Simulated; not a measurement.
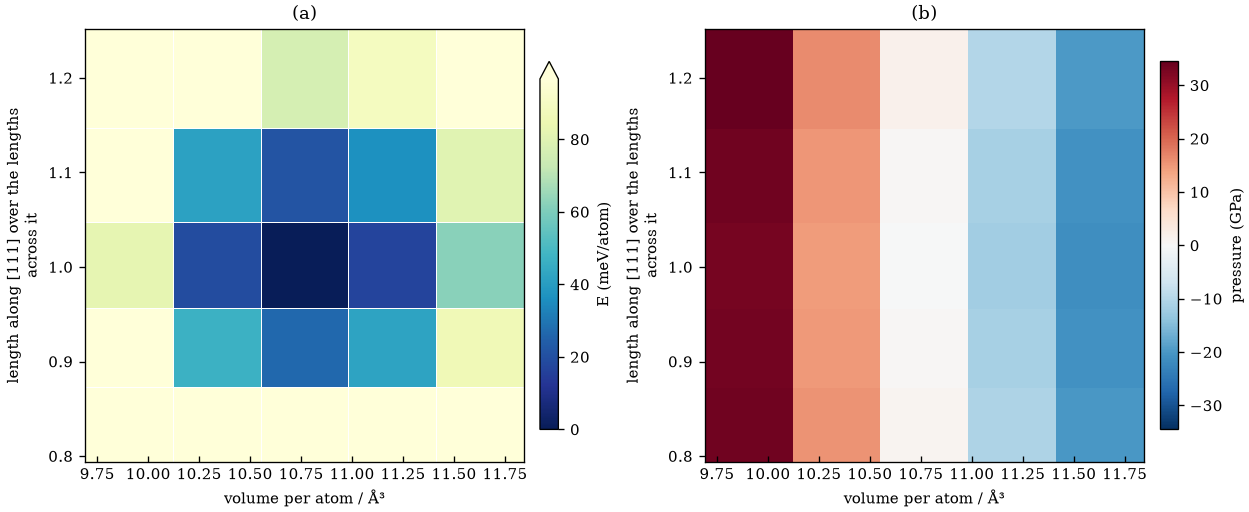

TaN (Fm-3m, No. 225; 2 atoms in the cell). The energy is mapped over volume and the cell's shape. First axis: volume per atom. Second axis: length along [111] over the lengths across it, relative to the cubic cell. Nothing is relaxed (symmetry fixes all fractional coordinates). Grid: 5 × 5 points. Points are written as (first, second). Energies are in meV/atom, from the lowest grid point. Theory: DFT PBE, scalar-relativistic, plane waves, PAW. Settings: cutoff 520 eV, k-mesh 20×20×20, gaussian smearing 0.15 eV, no spin polarisation.

Panel (a) is the energy; panel (b) is the computed pressure, in GPa.

Drawn: one coloured cell a grid point, one colour for all values above the top of the scale.

### How does the pressure vary over the map, and what is it at the lowest grid point?

It runs from −21.4 GPa at (11.63 Å³, 1.000) to 34.5 GPa at (9.90 Å³, 1.200). At the lowest grid point, (10.77 Å³, 1.000), it is −0.1 GPa. The pressure is minus the slope of the energy with volume, so it vanishes at the true minimum, which need not be a grid point.

PAW datasets: the set soft_1.

Timing: the run behind this (2 atoms in its input) took 12 min (wall time) on one thread of Arm Neoverse N1. Launch command: `dft run input.yaml --threads 1 --pin off --max-ram 2048MiB --backend cpu --events-out ev --progress --plain --runs-dir out`. The host was shared, and the program was a development build.
